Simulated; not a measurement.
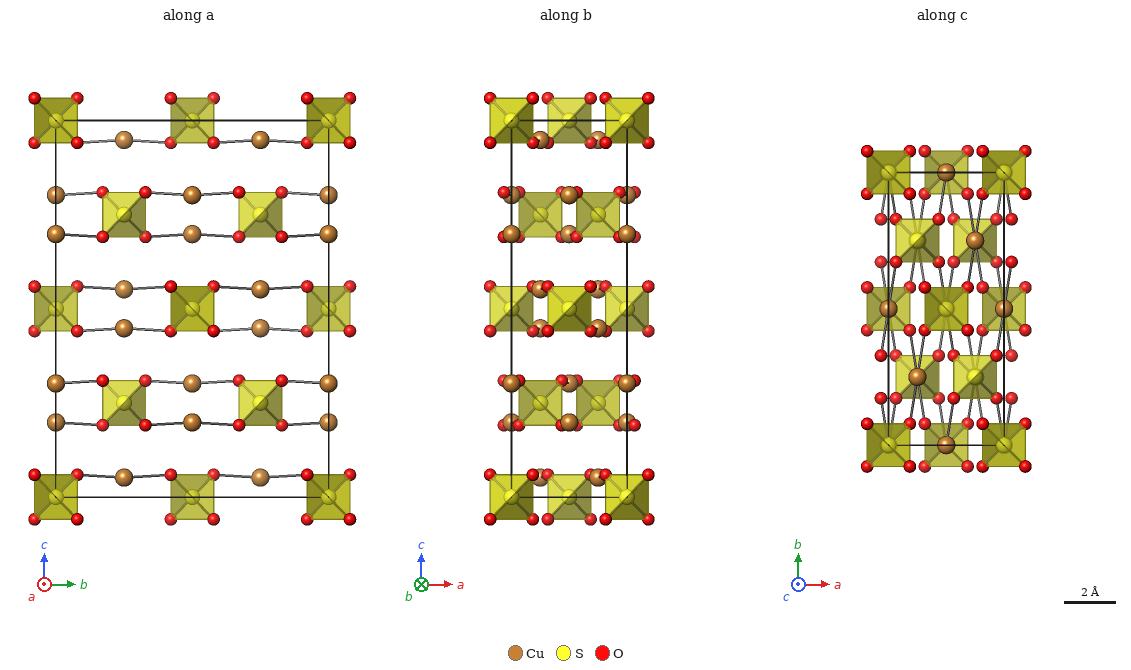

An orthographic polyhedral view of the structure, along the a axis, along the b axis and along the c axis. One conventional unit cell is framed, with atoms on its boundary repeated. A few atoms beyond the faces are included.

Bonds shown: Cu–O up to 2.39 Å, O–S up to 1.98 Å (cut-off distances).

The composition is Cu2SO4.

To which atoms is each O bonded?

Answer. Each O has one Cu and one S in a bent arrangement (about 1.9 Å to Cu, 1.5 Å to S).

Describe the coordination of S.

Answer. Each S has four O in a tetrahedral arrangement at about 1.5 Å.

What is the topology of the bonding, in broad terms?

Answer. The bonds build Cu2SO4 layers parallel to (001).

Identify the polyhedra and their connectivity.

Answer. The polyhedra are SO4 tetrahedra; they share no atoms with one another.

The model was built from a structure listed in the Materials Project. Earlier steps of the study may have refined or changed the cell and positions. It was run through an electronic-structure code as a DFT input.

Timing: the run behind this (14 atoms in its input) took 41 s of wall time on one thread of Intel Xeon Platinum 8488C (Sapphire Rapids), with a peak memory of 0.81 GiB. The host was shared, and the program was a development build.
